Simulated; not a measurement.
System: LiH, space group Fm-3m (No. 225).

Structure:
```yaml
crystal:
  lattice:
    - [1.98998, 1.98998, 0.00000]
    - [-1.98998, 1.98998, 0.00000]
    - [0.00000, 0.00000, 3.97995]
  atoms:
    - { symbol: Li, position: [0.00000, 0.00000, 0.00000] }
    - { symbol: Li, position: [0.50000, 0.50000, 0.50000] }
    - { symbol: H, position: [0.50000, 0.50000, 0.00000] }
    - { symbol: H, position: [0.00000, 0.00000, 0.50000] }
```

Calculation: energy, stress and cell of a relaxed crystal along a series of strains, atoms and what the cell freedom names relaxed within the symmetry; stress is positive in compression; plane waves with PAW datasets, Γ-centred k mesh; energies extrapolated to zero smearing. Level: PBEsol, no spin polarisation.

- wave cutoff: 420 eV
- k mesh: 8×8×6
- occupations: Gaussian
- smearing width: 0.02 eV
- strain kind: stretch along c with a and b held
- cell freedom: cell held, only c stretched

What does the calculation give for the energy change and stress zz against strain? The strain takes the values −3, −2, −1, 0, 1, 2, 3 %.

The energy change is 2.19 meV/atom at strain −3 % and 1.82 meV/atom at 3 %; the lowest computed point is at strain 0 % (0.00 meV/atom), in a single well. The stress zz falls from 3.09 GPa at strain −3 % to −2.37 GPa at 3 %, and changes sign near 0 %.

```csv
strain (%),energy change (meV/atom),stress zz (GPa)
-3,2.19,3.09
-2,0.95,1.98
-1,0.23,0.95
0,0.00,0.01
1,0.21,-0.86
2,0.83,-1.65
3,1.82,-2.37
```

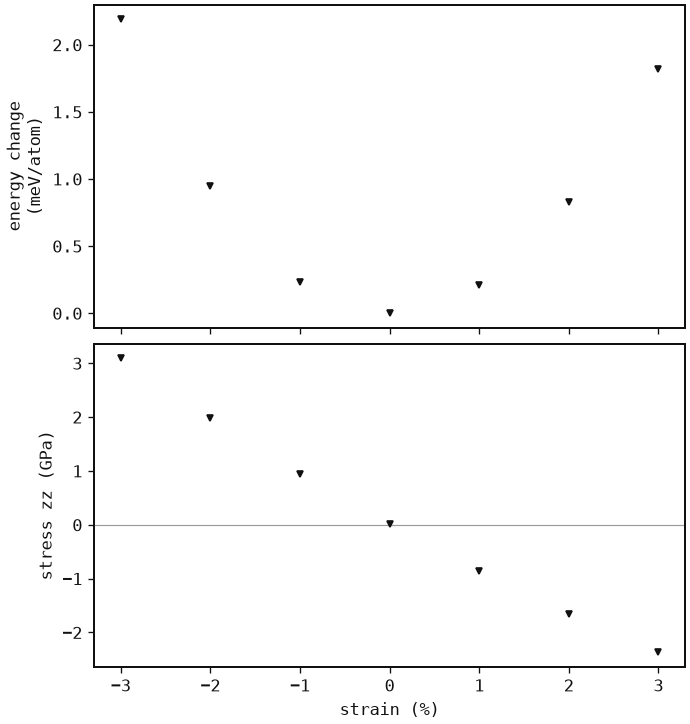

Timing: 7 timed runs behind this (PBEsol single point; inputs of 4 atoms) took 1.7 to 2.2 s of wall time each (median 1.8 s), on one thread (processor not recorded). Launch command: `dft run input.yaml --threads 1 --pin off --max-ram 1331MiB --backend cpu --events-out ev --progress --plain --runs-dir out`. The program was a development build.
